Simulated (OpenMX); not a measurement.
## Energy of LiBr along an even scaling of the cell

System: LiBr (2 atoms in the cell).
Method: Kohn-Sham DFT of a periodic cell, PBE, OpenMX 2013 PBE set, no spin polarisation (OpenMX 3.8.5).

The 7 runs differ only in the geometry, by an even scaling of the cell at fixed fractional positions. The structure derives from an entry of the Crystallography Open Database.

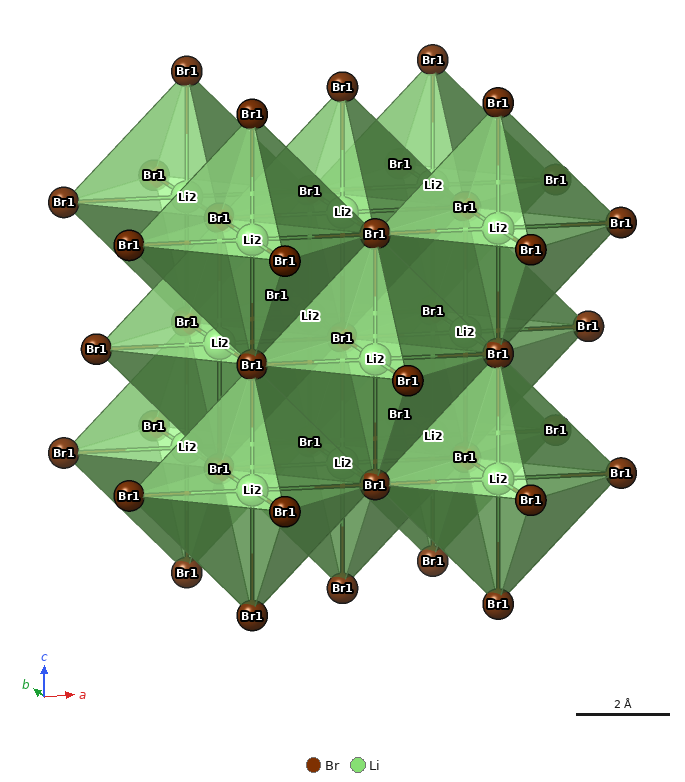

Figure 1. The structure of run 4 (polyhedral view of the cell 4 times as large as that of the calculation, set on its symmetry axes, seen slightly off an axis; polyhedra are completed across the faces of the cell; atoms are numbered from 1 in the order of the input).

**Input of run 4**
```
System.CurrrentDirectory             ./
System.Name                          LiBr
DATA.PATH                            ./DFT_DATA13
level.of.stdout                      1
level.of.fileout                     0
Species.Number                       2
<Definition.of.Atomic.Species
  Br  Br7.0-s3p2d2           Br_PBE13
  Li  Li8.0-s3p2             Li_PBE13
Definition.of.Atomic.Species>

Atoms.Number                         2
Atoms.SpeciesAndCoordinates.Unit     FRAC
<Atoms.SpeciesAndCoordinates
    1  Br    0.5000000000    0.5000000000    0.5000000000   3.500  3.500
    2  Li    0.0000000000    0.0000000000    0.0000000000   1.500  1.500
Atoms.SpeciesAndCoordinates>

Atoms.UnitVectors.Unit               Ang
<Atoms.UnitVectors
     0.0000000000    2.7506500000    2.7506500000
     2.7506500000    0.0000000000    2.7506500000
     2.7506500000    2.7506500000    0.0000000000
Atoms.UnitVectors>

scf.XcType                           GGA-PBE
scf.SpinPolarization                 off
scf.ElectronicTemperature            580.226
scf.energycutoff                     260.0
scf.maxIter                          100
scf.EigenvalueSolver                 band
scf.Kgrid                            9 9 9
scf.Mixing.Type                      rmm-diisk
scf.Init.Mixing.Weight               0.05
scf.Min.Mixing.Weight                0.001
scf.Max.Mixing.Weight                0.3
scf.Mixing.History                   25
scf.Mixing.StartPulay                8
scf.criterion                        1.0e-8
scf.stress.tensor                    on
MD.Type                              nomd
```

Command:
```bash
openmx LiBr.dat -nt 1 > LiBr.std
```

Lattice vectors (Å) and fractional positions of run 4:
```
   0.000000    2.750650    2.750650
   2.750650    0.000000    2.750650
   2.750650    2.750650    0.000000
Br  0.500000  0.500000  0.500000
Li  0.000000  0.000000  0.000000
```

Run 3 has the same physical settings and fractional positions; its lattice vectors (Å) are:
```
   0.000000    2.732189    2.732189
   2.732189    0.000000    2.732189
   2.732189    2.732189    0.000000
```

**Results, with one run withheld**

| run | volume per atom (Å³) | free energy per atom, from the lowest run given (meV) | gap on the mesh (eV) |
| --- | --- | --- | --- |
| 1 | 19.563 | 10.35 | 5.28 |
| 2 | 19.979 | 5.22 | 5.18 |
| 3 | 20.395 | ? | ? |
| 4 | 20.812 | 0.23 | 4.99 |
| 5 | 21.228 | 0.00 | 4.90 |
| 6 | 21.644 | 1.03 | 4.81 |
| 7 | 22.060 | 3.27 | 4.73 |

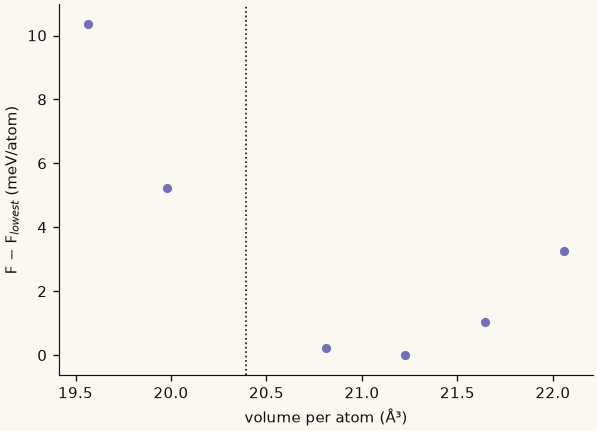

Figure 2. Free energy per atom of the runs given; the dotted line marks run 3.

What should run 3 give?

A cubic polynomial in V^(−2/3) (the Birch–Murnaghan form), fitted to the 6 runs given, misses them by at most 0.02 meV per atom. With x = V^(−2/3) − 0.13201 Å⁻², it reads F = 0.1488 + 458.84 x + 2.2786e+05 x² + 5.5691e+05 x³ (meV per atom). At run 3 it gives 1.92 meV per atom, and the run itself gives 1.82. The fit has its minimum at 21.091 Å³ per atom, where V d²F/dV² gives 26.2 GPa: the bulk modulus at this level, since symmetry fixes the shape and the positions. The gap on the mesh goes, without turning, from 5.28 eV in run 1 to 4.73 eV in run 7; run 3 has 5.08 eV. These are gaps of this functional on this mesh, which can miss the band edges; they aren't the measured gap.

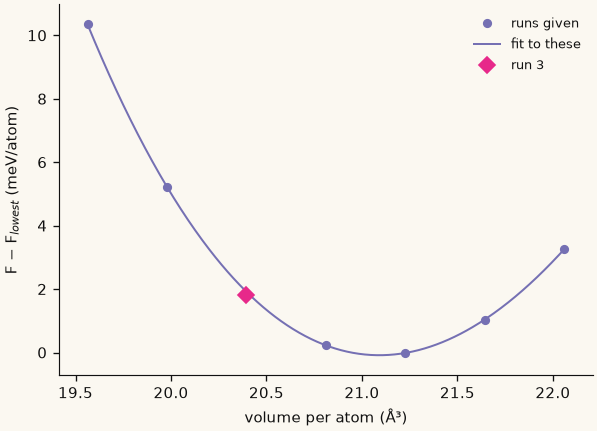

Figure 3. The fit and the withheld run.

**Some lines of the output (run 3)**
```
[...]
  Cell_Volume =    275.269806799815 (Bohr^3)
        Total energy (Hartree) at MD = 1
   kloop=0
   kloop=1
   kloop=364
```

Notes: With a small basis of atomic orbitals these values can differ much from converged plane-wave results.

Run times: 7 timed runs behind this (PBE single point; inputs of 2 atoms) took 39 to 44 s of wall time each (median 40 s), on one thread of Arm Neoverse V1. The hosts were shared, so the times are rough.
